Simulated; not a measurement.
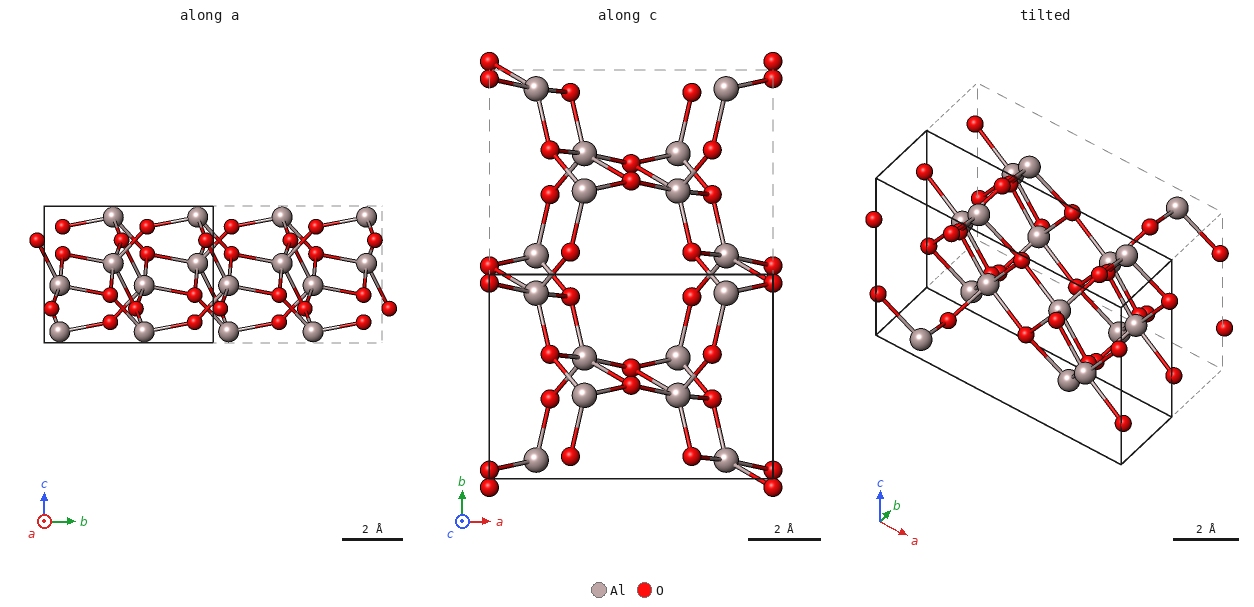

Figure: ball-and-stick view along the a axis, along the c axis and slightly off an axis. The drawing covers 1×2×1 cells, and the solid lines enclose one conventional unit cell. Cell: a = 8.660 Å, b = 5.690 Å, c = 5.049 Å, α = 90.00°, β = 114.24°, γ = 90.00°.

Caption:

- The solid is Al2O3.
- The structure has C2/c (No. 15) symmetry and a base-centred monoclinic lattice.
- Cell content 8 Al, 12 O; Z = 4.
- The Al atoms are each bonded to five O in a distorted trigonal bipyramidal arrangement at about 1.8 to 2.0 Å. O takes two kinds of site: 8f with three Al at about 1.8 to 1.9 Å; 4e with four Al at about 1.9 to 2.0 Å. Some metal-metal contacts may not be counted.
- The bonds build a three-dimensional framework.

The structure was taken from a structure listed in the Materials Project. Earlier steps of the study may have refined or changed the cell and positions. It went into a calculation with the program.

Cost: the LDA single point behind this (20 atoms in its input) took 7.5 s of wall time on 2 threads of virtual AMD Turin (Zen 5), with a peak memory of 0.66 GiB. The host was shared, and the program was a development build.
